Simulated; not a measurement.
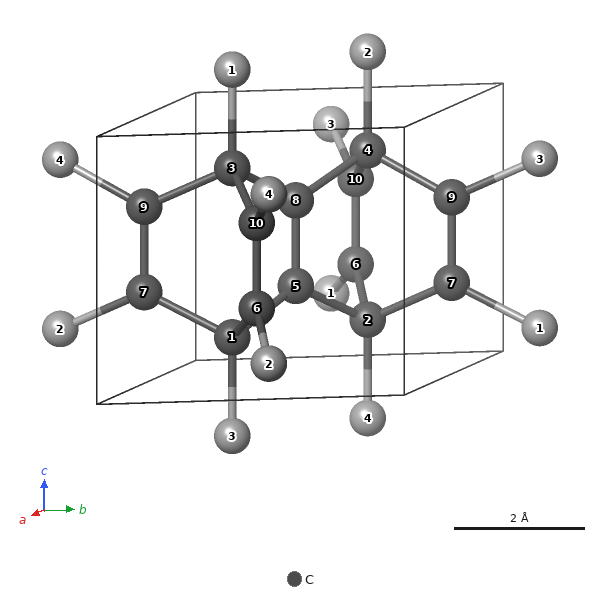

Figure 1. The input geometry (ball-and-stick view of the cell of the calculation, seen slightly off an axis; neighbours outside the cell are drawn fainter; atoms are numbered from 1 in the order of the input).

**Single-point calculation, with input and output: C**

C (P-62m, 10 atoms in the cell), computed with DFT PBE, scalar-relativistic, plane waves, PAW, no spin polarisation.

The structure derives from an entry of the Crystallography Open Database. It belongs to a series of runs on one base structure; here: mode 1 (-200.6 1/cm) frozen in, largest displacement +0.098 A. Figures and captions count atoms from 1; the log counts them from 0 in places.

**What the program printed**
```
Engine: dft, x86_64-unknown-linux-gnu
Pseudopotentials: kind: paw
Pseudopotential: C, paw, valence charge 4, recommended cutoff 420 eV (normal), C.paw
Functional definition: PBE
  parameter kappa = 0.804
  parameter beta = 0.06672455060314922
  exchange = pbe_x(kappa = kappa, mu = beta*pi^2/3)
  correlation = pbe_c(beta = beta)
Crystal: 10 atoms, lattice volume = 84.549 Å³
Basis set: ecut = 420 eV, 1639 PW (Γ), exchange–correlation on 72×72×60 points (8 copies of the dense FFT grid, shifted against one another)
Bands: 30, of which v1, the nominal top of the filled ones, is band 20 counted from 1 (19 counted from 0)
Symmetry: 12 space group operations
Space group: P-62m (ITA 189), of the structure as read, at distance tolerance 4.4e-5 Å
k-points: 114 of 1440 (time reversal used)
Non-local potential: C, projectors of the file, l = 0: 2, l = 1: 2, l = 2: 1
PAW form: soft (Blöchl's): semilocal exchange-correlation on the pseudo side does not see the compensation charge
PAW one-centre angular grid: C, 110 points (default); XC on 64 Gauss nodes
Initial density: superposition of atomic densities (neutral atoms: chi_scale 0, normalization atom), corrected by the library's trained network
Initial wavefunctions: pseudopotential atomic-orbital guess
Functional: x = pbe(κ = 0.804, μ = 0.2195149727645171), c = pbe(β = 0.06672455060314922)
SCF iter   1: F=—  HF=-2503.895426 eV  |F-HF|=—  |Δ(HF+E_count)|=         —  Δρ=1.77e-2  dr2=3.63e-1  ethr=1.77e-3  ⟨swp⟩=6.1  Hψ=16266  notcnv=0  defer=52
preconditioner: auto → Resta (q_TF=auto, 2.408 Å⁻¹)  ε∞=3.9  [insulator: Δε(μ)=0.264 eV  Ē_g=14.895 eV  σ=0.150 eV  W_gap=0.78  n_scr=20 (ndim 8)  ℏωp=25.5 eV  f_vac=0.108  D(μ)=0.04/eV (n_scr^D=0)  ε∞_Penn≈3.9]
SCF iter   2: F=—  HF=-2503.807615 eV  |F-HF|=—  |Δ(HF+E_count)|=   8.78e-2  Δρ=8.53e-3  dr2=6.12e-2  ethr=9.07e-4  ⟨swp⟩=2.3  Hψ=5345  notcnv=0  defer=169
preconditioner: auto → Kerker (q_TF=auto, 2.408 Å⁻¹)  [metal: Δε(μ)=0.120 eV  Ē_g=14.872 eV  σ=0.150 eV  W_gap=0.42  n_scr=20 (ndim 8)  ℏωp=25.5 eV  f_vac=0.113  D(μ)=0.12/eV (n_scr^D=0)]
SCF iter   3: F=—  HF=-2503.796014 eV  |F-HF|=—  |Δ(HF+E_count)|=   1.16e-2  Δρ=2.78e-3  dr2=8.79e-3  ethr=1.53e-4  ⟨swp⟩=2.2  Hψ=4256  notcnv=0  defer=169
SCF iter   4: F=—  HF=-2503.796865 eV  |F-HF|=—  |Δ(HF+E_count)|=   8.50e-4  Δρ=8.52e-4  dr2=1.73e-3  ethr=2.20e-5  ⟨swp⟩=2.2  Hψ=4740  notcnv=0  defer=169
SCF iter   5: F=—  HF=-2503.798328 eV  |F-HF|=—  |Δ(HF+E_count)|=   1.46e-3  Δρ=3.03e-4  dr2=1.77e-4  ethr=4.33e-6  ⟨swp⟩=2.3  Hψ=4611  notcnv=0  defer=169
SCF iter   6: F=—  HF=-2503.798669 eV  |F-HF|=—  |Δ(HF+E_count)|=   3.41e-4  Δρ=7.96e-5  dr2=7.73e-6  ethr=4.43e-7  ⟨swp⟩=2.1  Hψ=5051  notcnv=0  defer=169
SCF iter   7: F=—  HF=-2503.798700 eV  |F-HF|=—  |Δ(HF+E_count)|=   3.12e-5  Δρ=1.99e-5  dr2=6.66e-7  ethr=1.93e-8  ⟨swp⟩=2.4  Hψ=5629  notcnv=0  defer=472
SCF iter   8: F=-2503.798701 eV  HF=-2503.798701 eV  |F-HF|=1.87e-7  |Δ(HF+E_count)|=   5.76e-7  Δρ=7.12e-6  dr2=9.61e-8  ethr=2.50e-10  ⟨swp⟩=16.2  Hψ=27802  notcnv=0
SCF 1 converged in 8 iterations: F = -2503.798701 eV  dr2 = 9.61e-8
  greatest PAW one-centre occupation: 0.669 electrons in one spin orbital (limit 2), on the C atom at site 9 (counted from 0), in its partial waves of l = 0
```

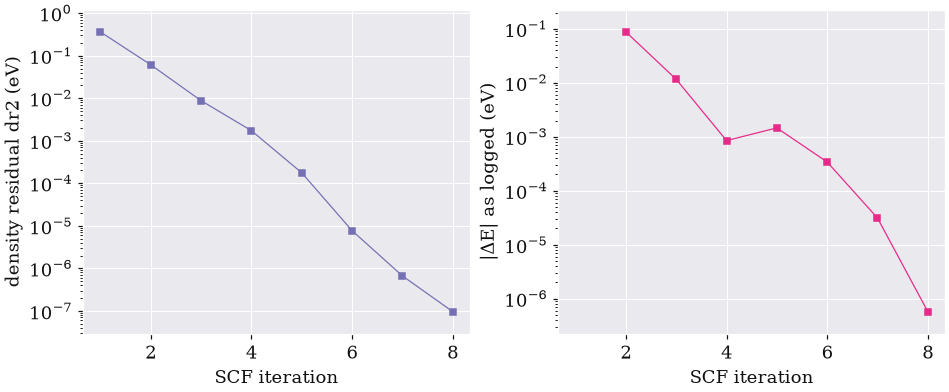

Figure 2. Convergence of the self-consistent field: density residual dr2 and size of the energy change against the SCF iteration. The residual falls at every step.

```
SCF converged after 8 iterations
Free energy (F): -2503.798701 eV
Harris-Foulkes:  -2503.798701 eV  (|F-HF|=1.87e-7)
Internal energy: -2503.796529 eV  (E = F + TS)
E sigma→0 (E₀):  -2503.797615 eV
Entropy (-TS):   -0.002172 eV (-0.217 meV/atom)
Fermi energy:    7.894500 eV
--- Per-component energies (eV) ---
  E_band       = -48.198072
  E_kinetic    = 907.205295
  E_local      = -1630.411623  (includes V_loc(G=0)·N_el)
  E_nonlocal   = 269.532051
  E_hartree    = 533.244026
  E_xc         = -479.941629
  E_vxc        = -594.643983  (∫ρ·V_xc dr)
  E_paw        = -992.069128  (= ΣΔE_a)
  E_vpaw       = -66.363586  (= ΣTr[D̂ρ^β])
  E_aug_tail   = 0.000086  (compensation charges beyond the density's cutoff)
  E_ewald      = -1111.355608
  E_smearing   = -0.002172  (= −TS)
  E_closure    = 0.000000  (closes the sum)
  Σ components = -2503.798701   (vs F -2503.798701, Δ=0.00e0)
--- Forces (eV/Å), atoms counted from 1 ---
  atom   1  C     -0.00000000     0.00000000     0.08396555
  atom   2  C     -0.00000000    -0.00000000     0.08396555
  atom   3  C     -0.00000000     0.00000000    -0.08396555
  atom   4  C     -0.00000000    -0.00000000    -0.08396555
  atom   5  C     -0.05184989    -0.08980664    -0.07240614
  atom   6  C     -0.05184989     0.08980664    -0.07240614
  atom   7  C      0.10369977     0.00000000    -0.07240614
  atom   8  C     -0.05184989    -0.08980664     0.07240614
  atom   9  C      0.10369977     0.00000000     0.07240614
  atom  10  C     -0.05184989     0.08980664     0.07240614
  max |Σ_I F_I| component: 2.15e-16 eV/Å
--- Stress (GPa, compression-positive) ---
       -1.690690       0.000000       0.000000
        0.000000      -1.690690       0.000000
        0.000000       0.000000      -0.301454
  P = ⅓ Tr σ = -1.2276 GPa (-12.276 kbar)
--- Band table (eV; the first three rows and the last of 114) ---
  k-point 0: bands = ["-12.5232", "-8.4798", "-6.9156", "-6.9156", "-6.5533", "-5.5399", "-3.2974", "-1.2980", "-0.9986", "-0.9986", "-0.8544", "-0.8544", "0.1118", "0.1118", "3.7657", "3.7657", "5.1196", "5.6119", "5.6119", "7.6163", "10.1890", "11.6461", "11.6461", "12.4593", "12.4593", "13.5894", "15.2174", "15.9730", "15.9730", "16.0475"]
  k-point 1: bands = ["-12.4644", "-8.4156", "-7.2832", "-6.8781", "-6.8781", "-4.7132", "-3.7622", "-1.3717", "-1.3717", "-0.9168", "-0.9168", "-0.7950", "0.6375", "0.6375", "3.5492", "3.5492", "4.8988", "5.6760", "5.6760", "7.6335", "10.2382", "11.5280", "11.5280", "12.7865", "12.7865", "13.4661", "15.0762", "15.9642", "15.9642", "16.0664"]
  k-point 2: bands = ["-12.2911", "-8.2525", "-8.2234", "-6.7727", "-6.7727", "-4.6012", "-3.4546", "-2.0923", "-2.0923", "-0.7324", "-0.7324", "0.1362", "1.4281", "1.4281", "3.0204", "3.0204", "4.2657", "5.8151", "5.8151", "7.6850", "10.3864", "11.2473", "11.2473", "13.1085", "13.6654", "13.6654", "14.7785", "15.9032", "15.9032", "16.0810"]
  k-point 113: bands = ["-10.2089", "-10.2089", "-8.9429", "-8.9429", "-6.6907", "-3.6968", "-2.1651", "-2.1651", "-0.5132", "-0.5132", "1.6819", "1.6819", "1.7629", "1.7629", "1.8525", "2.1265", "2.7085", "4.3913", "6.0495", "6.0495", "7.8903", "10.7476", "10.7476", "14.6411", "14.6411", "15.7912", "16.2202", "16.2202", "16.6258", "16.7419"]
```

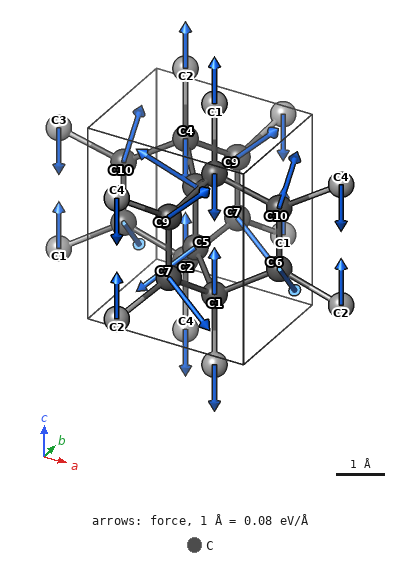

Figure 3. Forces on the atoms as blue arrows (ball-and-stick view of the cell of the calculation, seen slightly off an axis; neighbours outside the cell are drawn fainter; atoms are numbered from 1 in the order of the input). The largest act on C5, C6, C7, C8, C9, C10 (0.13 eV/Å); C1, C2, C3, C4 (0.08 eV/Å). The geometry is not a stationary point of this energy.

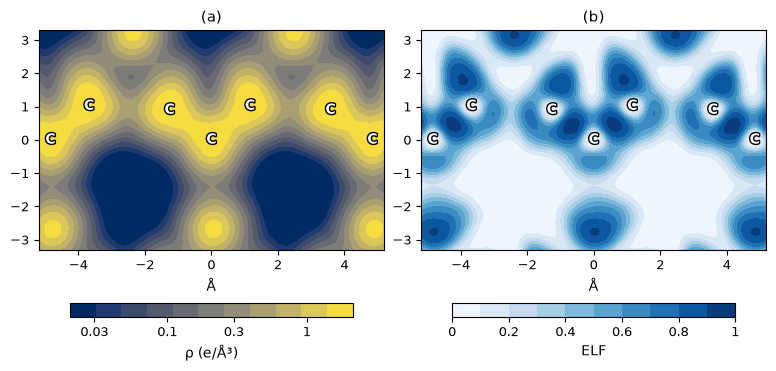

Figure 4. (a) valence electron density; (b) electron localisation function on the (101) plane of the conventional cell. Away from the nuclei the density in this plane falls to 0.003 e/Å³ at its lowest. The fields are those of the smooth PAW valence density.

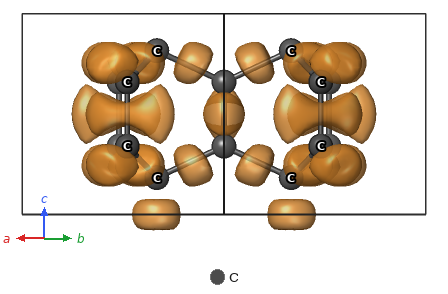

Figure 5. Isosurface of the ELF at 0.75 (orange), seen along [110]. Core shells and regions of very low density are left out. Sticks mark near contacts. The outline is the cell set on symmetry axes. The ELF exceeds this value in 17 regions between bonded C–C atoms (shared pairs), counted in one cell of 10 atoms.  Values along some short contacts: C–C (1.33 Å): the ELF peaks at about 0.90 between the atoms (inside overlapping PAW spheres, so only a guide); a double or triple bond. C–C (1.53 Å): the ELF peaks at about 0.95 between the atoms, as expected for localised, shared-pair bonding.

This output came from the following input.

**Input**
```yaml
crystal:
  lattice:
    - [4.8371701216, 0.0, 0.0]
    - [-2.4185850608, 4.1891122077, 0.0]
    - [0.0, 0.0, 4.1724817111]
  atoms:
    - { symbol: C, position: [0.6666666667, 0.3333333333, 0.1839325] }
    - { symbol: C, position: [0.3333333333, 0.6666666667, 0.1839325] }
    - { symbol: C, position: [0.6666666667, 0.3333333333, 0.8160675] }
    - { symbol: C, position: [0.3333333333, 0.6666666667, 0.8160675] }
    - { symbol: C, position: [0.4798435867, 0.4798435867, 0.3404600926] }
    - { symbol: C, position: [0.0, 0.5201564133, 0.3404600926] }
    - { symbol: C, position: [0.5201564133, 0.0, 0.3404600926] }
    - { symbol: C, position: [0.4798435867, 0.4798435867, 0.6595399074] }
    - { symbol: C, position: [0.5201564133, 0.0, 0.6595399074] }
    - { symbol: C, position: [0.0, 0.5201564133, 0.6595399074] }
basis:
  ecutwfc: 420
kpoints:
  mp_grid: { grid: [12, 12, 10] }
hamiltonian:
  xc: pbe
scf:
  occupations: { method: gaussian, width: 0.15 }
output:
  forces: true
  stress: true
  eigenvalues: true
  write_density: true
  write_potential: true
  elf: true
  volumetric_format: npy
```

Launched with:
```bash
dft run input.yaml --threads 2 --pin off --max-ram 5120MiB --backend cpu --events-out ev --progress --plain --runs-dir out
```

**Results in brief**

- outcome: converged
- space group (tolerance 0.01 Å): P-62m (189)
- electrons treated: 40
- free energy: −2503.7987 eV
- Fermi energy: 7.894 eV
- gap on the k-point mesh: none (metallic)
- pressure: −1.23 GPa
- largest force (length of the vector): 0.126 eV/Å
- hardware: 2 threads of Intel Xeon @ 2.50GHz (Skylake/Cascade Lake), 64 GiB of memory available, shared host
- wall time: 17 s (CPU time 33 s)
- peak memory: 0.52 GiB
